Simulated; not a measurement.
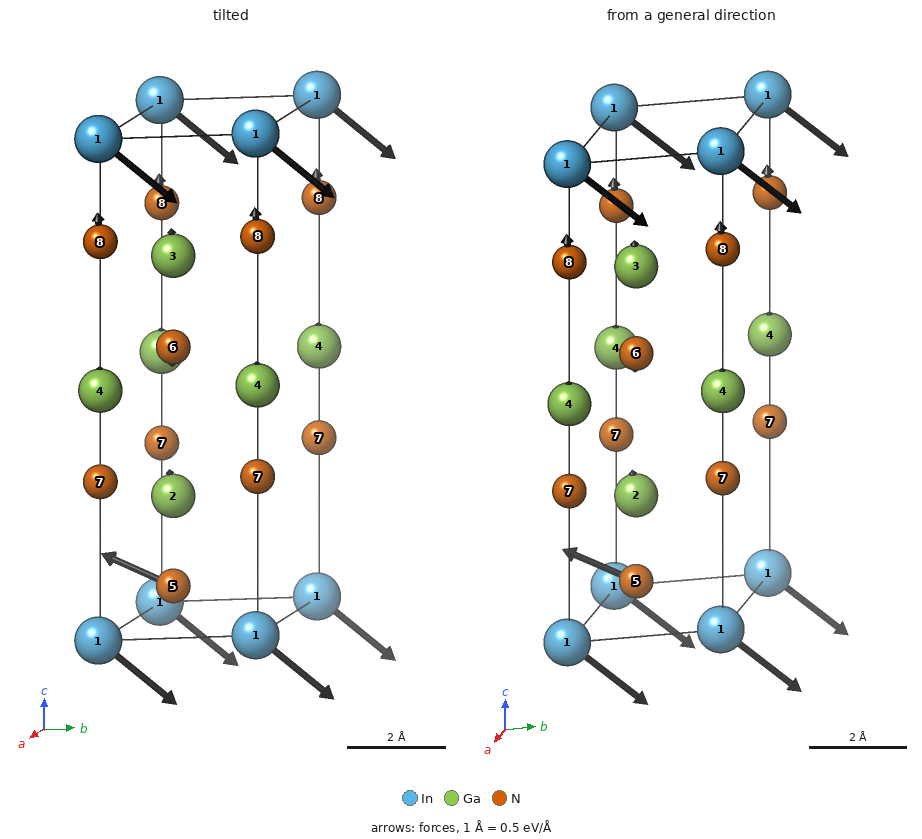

Spheres-only representation of a periodic structure, projected slightly off an axis and from a general direction. One simulation cell is framed, with atoms on its boundary repeated. The arrows are the computed forces on the atoms.

System: InGa₃N₄. Electronic-structure method: DFT PBEsol, scalar-relativistic, plane waves, PAW. Parameters: plane-wave cutoff 420 eV, k-points on a 12×12×4 grid, Gaussian smearing of 0.05 eV, no spin polarisation.

Q: Has this structure been optimised to equilibrium?

A: No. The atoms still feel forces of up to about 0.83 eV/Å, far above a usual threshold of 0.01 to 0.03 eV/Å.

Q: Identify the atom with the maximum force.

A: In1, about 0.83 eV/Å.

The cell started as a structure listed in the Materials Project. The cell was then strained or its atoms displaced on purpose. A calculation with the program used it as input.

The PBEsol single point behind this (8 atoms in its input) took 10 s (wall time) on 2 threads of AMD EPYC 9R45 (Zen 5), with a peak memory of 0.8 GiB. The host was shared with other jobs. The program was a development build.
